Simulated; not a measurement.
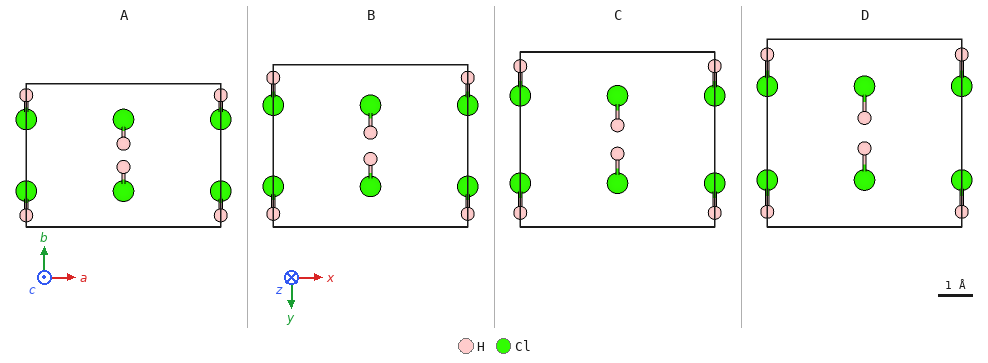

A scan of a crystal of HCl (Cmc2_1) along one coordinate. x, y and z are the Cartesian axes of the input. The picture is a ball-and-stick view of the conventional cell (2 times the calculation's cell), seen along the c axis. Lengths and directions refer to the drawn axes.

Computed with DFT LDA, scalar-relativistic, plane waves, PAW. Set-up: plane-wave cutoff 420 eV; k-point mesh 6 × 6 × 4; occupations gaussian; smearing width 0.05 eV; no spin polarisation. Energies (free energies at the smearing named) are counted from the cell as listed in its source, which wasn't relaxed.

Question: Which coordinate changes from frame to frame?

Answer: The cell is strained along y alone, with the atoms kept at their fractional coordinates. In the frames the strain is −0.15 (A), −0.0375 (B), 0.0375 (C), 0.1125 (D). Their energies are 145.7 meV/atom, 19.6 meV/atom, −9.5 meV/atom, −1.5 meV/atom.

Timing: 10 of the runs behind this (LDA single point; inputs of 4 atoms) took 2.5 to 5.2 s of wall time each (median 3.6 s), on one thread (processor not recorded). The program was a development build.
